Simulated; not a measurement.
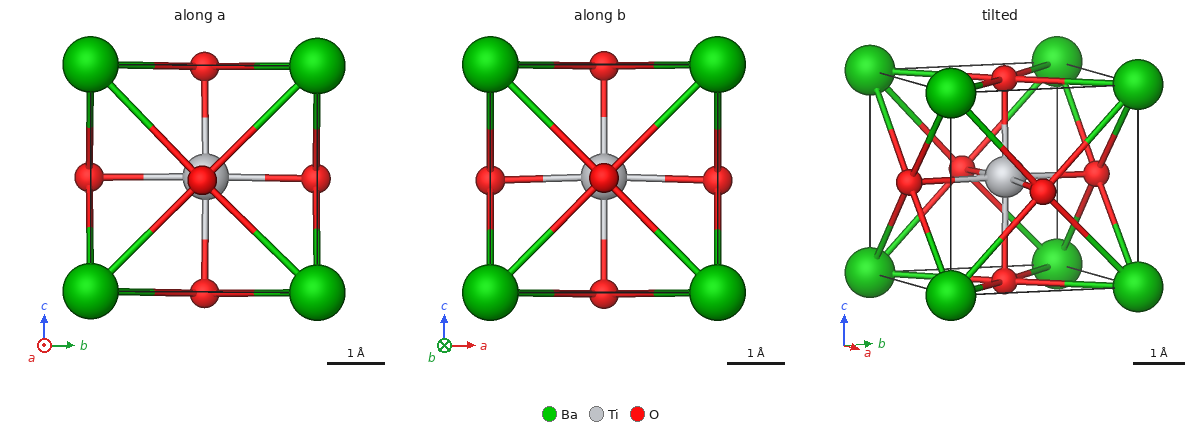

This ball-and-stick model is shown along the a axis, along the b axis and slightly off an axis. The wireframe shows the unit cell.

The cell is given by a = 4.02 Å, b = 4.04 Å, c = 4.04 Å, α = 90.39°, β = 90.00°, γ = 90.00°.

Bond cut-offs: Ba–O up to 3.58 Å, O–Ti up to 2.47 Å (cut-off distances).

### Count the atoms and give the formula.

BaTiO3. The cell holds 1 Ba, 1 Ti, 3 O, counting shared atoms by their share.

### Does the bonding give isolated units, chains, sheets or a framework?

The bonds build a three-dimensional framework.

### Which ideal structure underlies this cell?

Strictly the space group is Amm2 (No. 38, within 0.01 Å). It is a distorted form of a primitive cubic structure, space group Pm-3m (No. 221) within 0.25 Å: cubic perovskite.

The starting point was a structure as deposited in the Crystallography Open Database. The cell was then strained or its atoms displaced on purpose. The program was used for an electronic-structure calculation on it.

Timing: the run behind this (5 atoms in its input) needed 14 s of wall time on 2 threads of Arm Neoverse V1, with a peak memory of 0.49 GiB. The host was shared, so the time is rough. The program was a development build.
